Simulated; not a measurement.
## Electronic structure of CuSn16O32 (cell with a defect) in real space

Input file:

```
crystal:
  lattice:
    - [4.8271903498, 4.8271903498, -6.4763045037]
    - [-4.8271903498, 4.8271903498, 6.4763045037]
    - [4.8271903498, -4.8271903498, 6.4763045037]
  atoms:
    - { symbol: Sn, position: [0.5, 0.375, 0.375] }
    - { symbol: Sn, position: [0.5, 0.625, 0.625] }
    - { symbol: Sn, position: [0.5, 0.875, 0.875] }
    - { symbol: Sn, position: [0.5, 0.125, 0.125] }
    - { symbol: Sn, position: [0.0, 0.875, 0.375] }
    - { symbol: Sn, position: [0.0, 0.125, 0.625] }
    - { symbol: Sn, position: [0.0, 0.375, 0.875] }
    - { symbol: Sn, position: [0.0, 0.625, 0.125] }
    - { symbol: Sn, position: [0.5, 0.5, 0.0] }
    - { symbol: Sn, position: [0.5, 0.75, 0.25] }
    - { symbol: Sn, position: [0.5, 0.0, 0.5] }
    - { symbol: Sn, position: [0.5, 0.25, 0.75] }
    - { symbol: Sn, position: [0.0, 0.0, 0.0] }
    - { symbol: Sn, position: [0.0, 0.25, 0.25] }
    - { symbol: Sn, position: [0.0, 0.5, 0.5] }
    - { symbol: Sn, position: [0.0, 0.75, 0.75] }
    - { symbol: O, position: [0.5, 0.5282882617, 0.2217117383] }
    - { symbol: O, position: [0.5, 0.7782882617, 0.4717117383] }
    - { symbol: O, position: [0.5, 0.0282882617, 0.7217117383] }
    - { symbol: O, position: [0.5, 0.2782882617, 0.9717117383] }
    - { symbol: O, position: [1.0, 0.0282882617, 0.2217117383] }
    - { symbol: O, position: [1.0, 0.2782882617, 0.4717117383] }
    - { symbol: O, position: [0.0, 0.5282882617, 0.7217117383] }
    - { symbol: O, position: [0.0, 0.7782882617, 0.9717117383] }
    - { symbol: O, position: [0.5, 0.2217117383, 0.5282882617] }
    - { symbol: O, position: [0.5, 0.4717117383, 0.7782882617] }
    - { symbol: O, position: [0.5, 0.7217117383, 0.0282882617] }
    - { symbol: O, position: [0.5, 0.9717117383, 0.2782882617] }
    - { symbol: O, position: [0.0, 0.7217117383, 0.5282882617] }
    - { symbol: O, position: [0.0, 0.9717117383, 0.7782882617] }
    - { symbol: O, position: [1.0, 0.2217117383, 0.0282882617] }
    - { symbol: O, position: [1.0, 0.4717117383, 0.2782882617] }
    - { symbol: O, position: [0.3065765233, 0.1532882617, 0.1532882617] }
    - { symbol: O, position: [0.3065765233, 0.4032882617, 0.4032882617] }
    - { symbol: O, position: [0.3065765233, 0.6532882617, 0.6532882617] }
    - { symbol: O, position: [0.3065765233, 0.9032882617, 0.9032882617] }
    - { symbol: O, position: [0.8065765233, 0.6532882617, 0.1532882617] }
    - { symbol: O, position: [0.8065765233, 0.9032882617, 0.4032882617] }
    - { symbol: O, position: [0.8065765233, 0.1532882617, 0.6532882617] }
    - { symbol: O, position: [0.8065765233, 0.4032882617, 0.9032882617] }
    - { symbol: O, position: [0.6934234767, 0.3467117383, 0.3467117383] }
    - { symbol: O, position: [0.6934234767, 0.5967117383, 0.5967117383] }
    - { symbol: O, position: [0.6934234767, 0.8467117383, 0.8467117383] }
    - { symbol: O, position: [0.6934234767, 0.0967117383, 0.0967117383] }
    - { symbol: O, position: [0.1934234767, 0.8467117383, 0.3467117383] }
    - { symbol: O, position: [0.1934234767, 0.0967117383, 0.5967117383] }
    - { symbol: O, position: [0.1934234767, 0.3467117383, 0.8467117383] }
    - { symbol: O, position: [0.1934234767, 0.5967117383, 0.0967117383] }
    - { symbol: Cu, position: [0.25, 0.3125, 0.0625], spin: 2.0 }
  host:
    lattice:
      - [4.8271903498, 0.0, 0.0]
      - [0.0, 4.8271903498, 0.0]
      - [0.0, 0.0, 3.2381522519]
    atoms:
      - { symbol: Sn, position: [0.5, 0.5, 0.5] }
      - { symbol: Sn, position: [0.0, 0.0, 0.0] }
      - { symbol: O, position: [0.1934234767, 0.8065765233, 0.5] }
      - { symbol: O, position: [0.8065765233, 0.1934234767, 0.5] }
      - { symbol: O, position: [0.3065765233, 0.3065765233, 0.0] }
      - { symbol: O, position: [0.6934234767, 0.6934234767, 0.0] }
basis:
  ecutwfc: 420
  xc_grid: 2
kpoints:
  mp_grid: { grid: [2, 2, 2], shift: [0.5, 0.5, 0.5] }
hamiltonian:
  xc: pbe
scf:
  occupations: { method: gaussian, width: 0.01 }
output:
  forces: true
  stress: false
  eigenvalues: true
  populations: true
  charged_corrections:
    defect_position: [0.25, 0.3125, 0.0625]
    epsilon: [[14.0248, 0.0, 0.0], [0.0, 14.0248, 0.0], [0.0, 0.0, 10.8937]]
  write_density: true
  write_potential: true
  elf: true
  volumetric_format: npy
magnetization:
  spin_polarized: true
relax:
  adjacent_minimum: "off"
  f_tol: 0.025
  max_steps: 45
```

Command:

```sh
dft run input.yaml --threads 4 --pin off --max-ram 6144MiB --backend cpu --events-out ev --progress --plain --runs-dir out
```

The fields are those of the relaxed geometry.

Spin-polarised.

The calculation used DFT PBE, scalar-relativistic, plane waves, PAW.

Core electrons are frozen (PAW), and the valence fields are smoothed inside the atomic spheres.

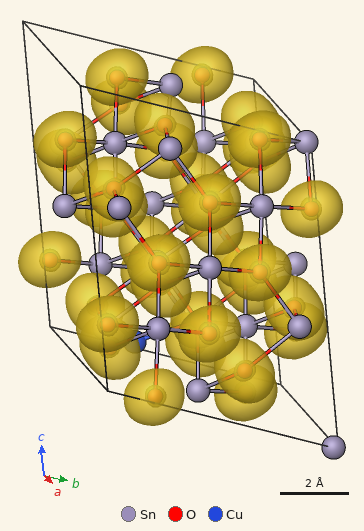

Figure 1. Isosurface of the ELF at 0.65 (yellow), seen slightly off an axis. Only the valence region is drawn (cores and ρ < 0.01 e/Å³ removed). Sticks mark near contacts.

### Identify the bonds, lone pairs and shells in this picture.

At this value the surface marks out 32 regions wrapped around O (the valence shell of each), counted in one cell of 49 atoms. Any copies at cell faces, edges or corners count once.


Cu–O (2.04 Å): the ELF peaks at about 0.80 in the valence shell of O, 0.6 Å from its nucleus, and is about 0.15 at the midpoint; no shared electron pair shows on this line. Sn–O (2.04 Å): the ELF peaks at about 0.80 in the valence shell of O, 0.6 Å from its nucleus, and is about 0.25 at the midpoint; no shared electron pair shows on this line.

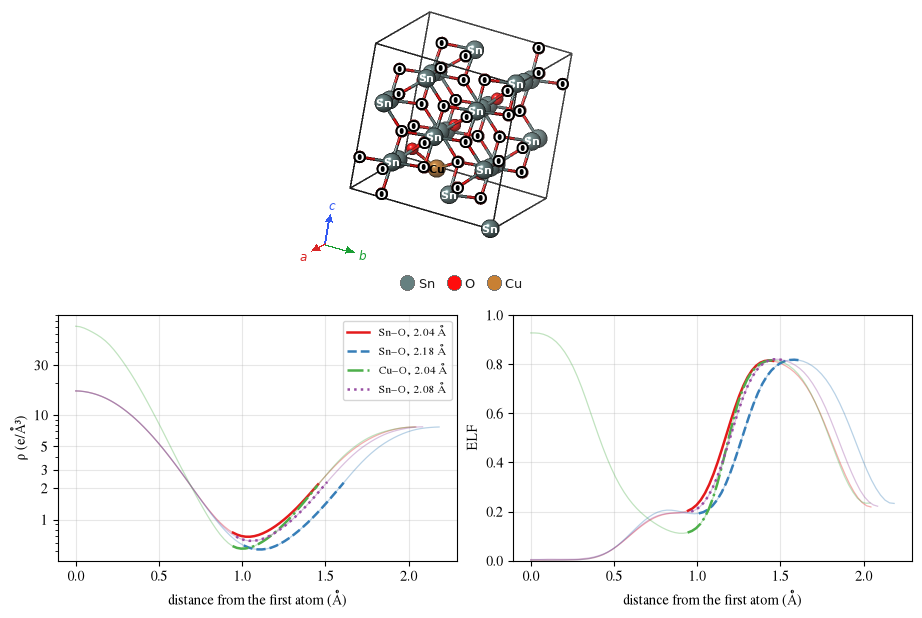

Figure 2. Valence charge density (pseudo) and electron localisation function along straight lines between neighbouring atoms. Thin, pale parts lie inside the atomic spheres. The structure is drawn too.

### What can be read from the curves?

Sn–O (2.04 Å): ρ is about 0.69 e/Å³ halfway; the ELF peaks at about 0.80 in the valence shell of O, 0.6 Å from its nucleus, and is about 0.25 at the midpoint: no shared electron pair shows on this line.
Sn–O (2.18 Å): the density is about 0.52 e/Å³ at the midpoint; the ELF peaks at about 0.80 in the valence shell of O, 0.6 Å from its nucleus, and is about 0.20 at the midpoint; no localised pair shows between them.
Cu–O (2.04 Å): ρ at the midpoint is about 0.53 e/Å³; the ELF peaks at about 0.80 in the valence shell of O, 0.6 Å from its nucleus, and is about 0.15 at the midpoint: no shared electron pair shows on this line.
Sn–O (2.08 Å): the density is about 0.63 e/Å³ at the midpoint; the ELF peaks at about 0.80 in the valence shell of O, 0.6 Å from its nucleus, and is about 0.25 at the midpoint; no localised pair shows between them.

### Does the calculation give a band gap?

It has no gap at the Fermi level at this level of theory.

Cost: the PBE relaxation behind this (49 atoms in its input) took 13 min of wall time on 4 threads of AMD EPYC 7R43 (Zen 3), with a peak memory of 3.4 GiB. The machine was shared, so the time is rough. The program was a development build.
